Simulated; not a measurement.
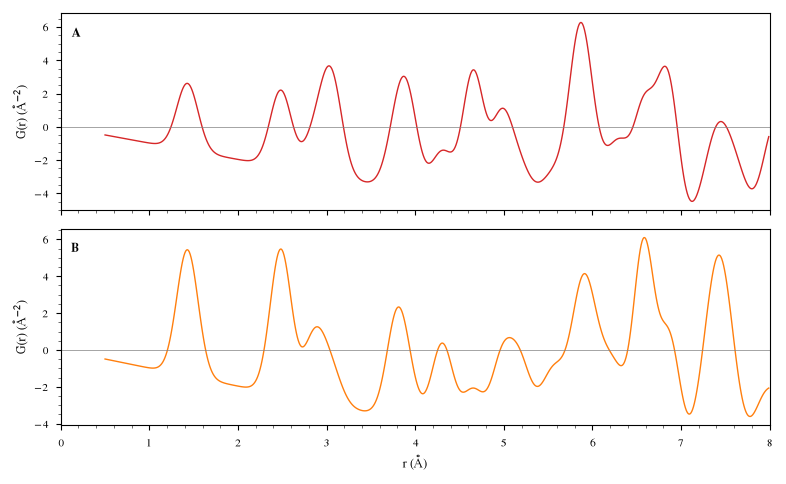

Two calculated pair distribution functions of the same structure of KC₈, one with X-ray weights (atomic numbers) and one with neutron weights (tabulated coherent scattering lengths, natural isotope mix where the element has one), both with peak width σ = 0.12 Å. Basis of the simulation: coordinates from a relaxation with DFT PBE, scalar-relativistic, plane waves, PAW.

Q: Tell the X-ray curve from the neutron curve.

A: Curve B is the neutron PDF and A the X-ray PDF. The weight that changes most is that of C–C (first at 1.44 Å): 0.51 for X-rays, 0.88 for neutrons.

Q: Give the weight with which each partial g(r) enters the total (Faber–Ziman weights, summing to 1).

A:
```json
{"pair": "K–K", "X-ray": "0.08", "neutron": "0.00"}
{"pair": "K–C", "X-ray": "0.41", "neutron": "0.12"}
{"pair": "C–C", "X-ray": "0.51", "neutron": "0.88"}
```

Scattering lengths used: K 3.67 fm, C 6.65 fm.

The PBE cell relaxation behind this (18 atoms in its input) needed 15 min of wall time on one thread of Arm Neoverse V2, with a peak memory of 1.6 GiB. The host was shared with other jobs. The program was a development build.
